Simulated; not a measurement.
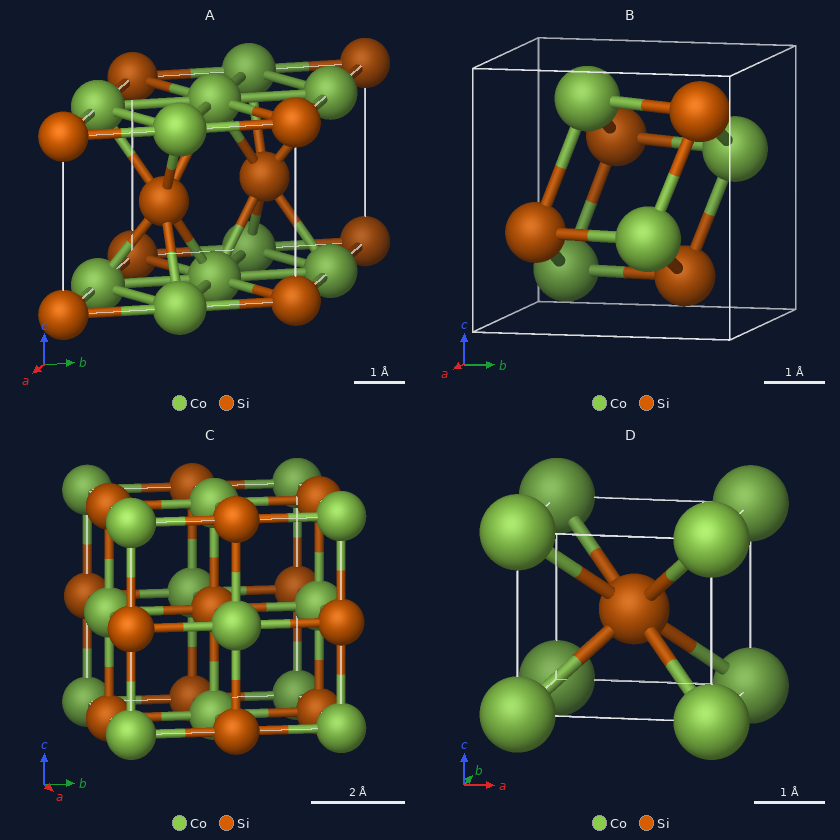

Four structures of CoSi, each relaxed to rest (conventional cells in solid outline, small ones repeated, each panel with its own scale). Method: DFT PBE, scalar-relativistic, plane waves, PAW, without spin polarisation (spin-restricted runs, not always the ground states).

### What are the structures shown?

A: 6 atoms a cell on a primitive hexagonal lattice, P6/mmm; B: 8 atoms a cell on a primitive cubic lattice, P2_13; C: rock salt (NaCl type), Fm-3m; D: 2 atoms a cell on a primitive tetragonal lattice, P4/mmm.

### Rank them by energy, lowest first.

B, then A (+173 meV/atom), D (+215 meV/atom) and C (+708 meV/atom), energies at zero smearing.

### Collect the results in a table.

| panel | structure | E − E(lowest) (meV/atom) | volume (Å³/atom) | gap (eV) |
| --- | --- | --- | --- | --- |
| B | P2_13 | 0 | 10.9 | metal |
| A | P6/mmm | 173 | 12.6 | metal |
| D | P4/mmm | 215 | 10.7 | metal |
| C | Fm-3m | 708 | 12.7 | metal |

Some of these may be structure types tried for this composition rather than known phases, and the most stable form need not be among them. Gaps are taken on the k-mesh, the band path or extra points of each run.

Wall times: PBE single point (8 atoms), 4.5 s on 4 threads; PBE cell relaxation (3 runs, 2 to 6 atoms), 35 s to 3.6 min each on 1 to 2 threads. They ran on various Arm Neoverse and Intel Xeon processors. Each time covers all that its run computed. The hosts were shared, and the program was a development build.
